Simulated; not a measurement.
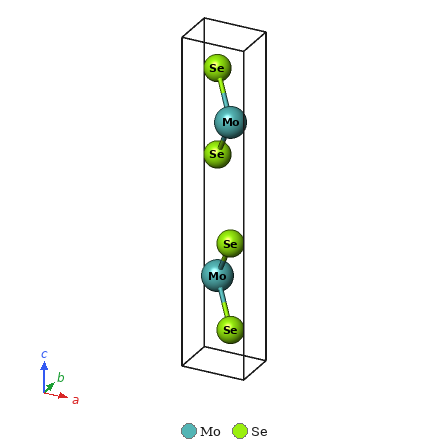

System: MoSe₂, space group P6_3/mmc (No. 194). The picture shows the conventional cell.

The given structure:
```
CELL_PARAMETERS angstrom
3.27620 0.00000 0.00000
-1.63810 2.83727 0.00000
0.00000 0.00000 12.73177
ATOMIC_POSITIONS crystal
Mo 0.33333 0.66667 0.25000
Mo 0.66667 0.33333 0.75000
Se 0.33333 0.66667 0.61848
Se 0.66667 0.33333 0.11848
Se 0.33333 0.66667 0.88152
Se 0.66667 0.33333 0.38152
```

Input of one of the runs behind the figure:
```
crystal:
  lattice:
    - [3.2777724129, 0.0, 0.0]
    - [-1.6388862065, 2.8386341774, 0.0]
    - [0.0, 0.0, 12.7108754459]
  atoms:
    - { symbol: Mo, position: [0.3333333333, 0.6666666667, 0.25] }
    - { symbol: Mo, position: [0.6666666667, 0.3333333333, 0.75] }
    - { symbol: Se, position: [0.3333333333, 0.6666666667, 0.6183049692] }
    - { symbol: Se, position: [0.6666666667, 0.3333333333, 0.1183049692] }
    - { symbol: Se, position: [0.3333333333, 0.6666666667, 0.8816950308] }
    - { symbol: Se, position: [0.6666666667, 0.3333333333, 0.3816950308] }
basis:
  ecutwfc: 420
kpoints:
  mp_grid: { grid: [12, 12, 2] }
hamiltonian:
  xc: pbe
  dispersion: d3bj
scf:
  occupations: { method: gaussian, width: 0.02 }
output:
  forces: true
  stress: true
  eigenvalues: true
  write_density: true
  write_potential: true
  elf: true
  volumetric_format: npy
relax:
  adjacent_minimum: "off"
  f_tol: 0.005
  max_steps: 80
  cell: { stress_tol: 0.05 }
```

Launched with:
```bash
dft run input.yaml --threads 2 --pin off --max-ram 5120MiB --backend cpu --events-out ev --progress --plain --runs-dir out
```

Calculation: third-order Birch-Murnaghan fit to density functional energies at scaled volumes of the given relaxed cell, shape and atoms relaxed at each volume; energies count from the fitted minimum; plane waves with PAW datasets, Γ-centred k mesh. Level: PBE with D3(BJ), no spin polarisation.

```
       setting     value
   wave cutoff    420 eV
        k mesh   12×12×2
   occupations  Gaussian
smearing width   0.02 eV
```

Predict the energy above the minimum, pressure and gap on the k mesh against volume. The volume takes the values 17.358, 17.949, 18.541, 19.133, 19.725, 20.316, 20.908, 21.697 Å³/atom.

A third-order Birch–Murnaghan fit gives V0 = 19.75 Å³/atom, B0 = 45.5 GPa. The energy above the minimum is 65.7 meV/atom at volume 17.358 Å³/atom and 18.6 meV/atom at 21.697 Å³/atom; the lowest computed point is at volume 19.725 Å³/atom (−0.1 meV/atom), in a single well. The pressure falls from 10.68 GPa at volume 17.358 Å³/atom to −2.35 GPa at 21.697 Å³/atom, and changes sign near 19.74 Å³/atom. The gap on the k mesh stays open and runs from 0.335 eV at volume 17.358 Å³/atom to 1.120 eV at 21.697 Å³/atom.

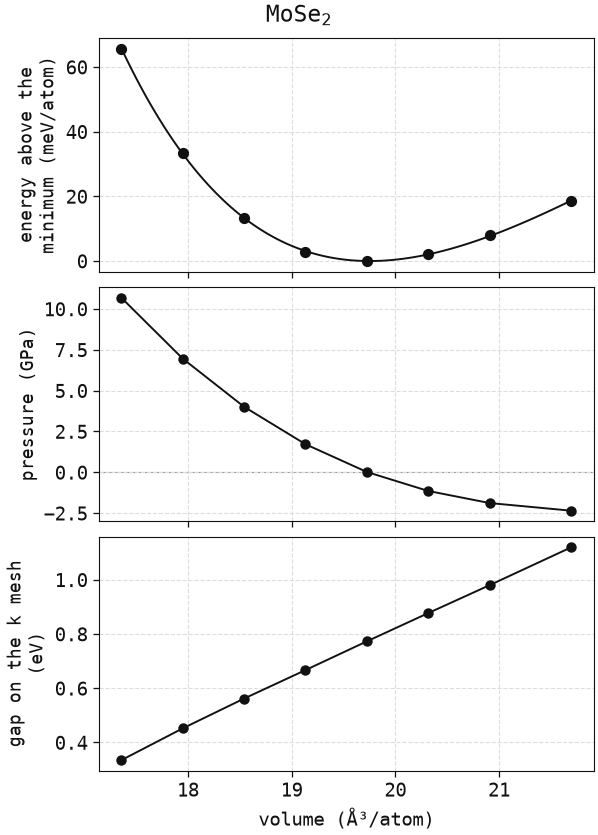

Limits of the calculation: a crossing between the sampled k points may be missed; coarse k mesh; pressure derivative unusual.

Run time: one of the runs behind this, the PBE+D3(BJ) cell relaxation (6 atoms in its input), took 18 s of wall time on 2 threads of Intel Xeon 6975P-C (Granite Rapids), with a peak memory of 0.58 GiB. The host was shared, and the program was a development build.
